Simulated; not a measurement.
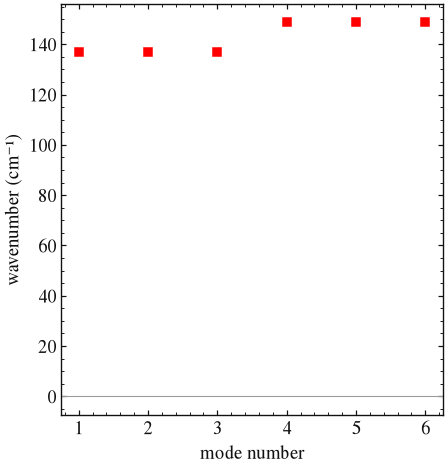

The plot gives the computed zone-centre optical phonon frequencies (the three acoustic modes are left out).

Computed with an electronic-structure code: harmonic phonon frequencies at the zone centre with atoms at rest in the given cell, without the long-range term of polar modes, the three translations left out, imaginary frequencies are negative; plane waves with PAW datasets, Γ-centred k mesh. Level: PBEsol, no spin polarisation.

For which of these solids was it computed?
A. Li₃Au, Fm-3m (No. 225), 15.0 Å³/atom
B. Cu₃Pd, Pm-3m (No. 221), 12.2 Å³/atom
C. Sn₂Pt, Fm-3m (No. 225), 22.0 Å³/atom

C, Sn₂Pt: modes from 137.0 to 148.7 cm⁻¹. The others give: Cu₃Pd, modes from 152.5 to 249.7 cm⁻¹; Li₃Au, modes from 173.8 to 375.8 cm⁻¹.

For Cu₃Pd, limits of the calculation: metal sensitive to the k mesh.

For Li₃Au, limits of the calculation: metal sensitive to the k mesh.

For Sn₂Pt, limits of the calculation: metal sensitive to the k mesh.

Run times: 3 timed runs behind this (PBEsol phonon) took 83 s to 12 min of wall time each, on one thread of Arm Neoverse N1 or Arm Neoverse V2. The hosts were shared, and the program was a development build.
